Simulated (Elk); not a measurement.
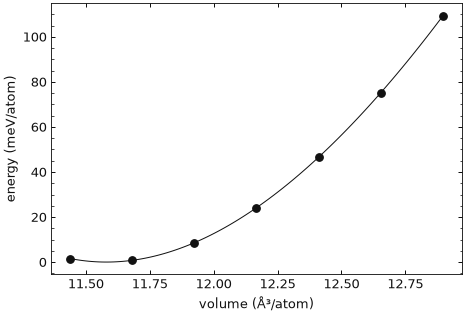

The figure shows the energy against volume for ZrN, space group Fm-3m (No. 225).

Structure:
```
Zr N
1.0
     0.00000    2.30000    2.30000
     2.30000    0.00000    2.30000
     2.30000    2.30000    0.00000
Zr N
1 1
Direct
  0.50000 0.50000 0.50000
  0.00000 0.00000 0.00000
```

How it was computed, with Elk 11.2.3 (patched build): all-electron LAPW DFT, no spin polarisation; energies at scaled volumes of the given cell, shape and fractions fixed, counted from the fit's minimum, third-order Birch-Murnaghan fit. Level: LDA.

```csv
setting,value
k mesh,10×10×10
occupations,Fermi–Dirac
smearing width,0.05 eV
potentials,APW+lo converged
program settings,rgkmax 10
```

Question: Give the fitted equation-of-state parameters.

Answer: A third-order Birch–Murnaghan fit gives V0 = 11.58 Å³/atom, B0 = 283 GPa and B′ = 4.3.

The LDA equation of state behind this (2 atoms in its input) took 4.3 min on 2 threads of Arm Neoverse V2. Command: `OMP_NUM_THREADS=2 elk`. The host was shared with other jobs, which can slow a run.
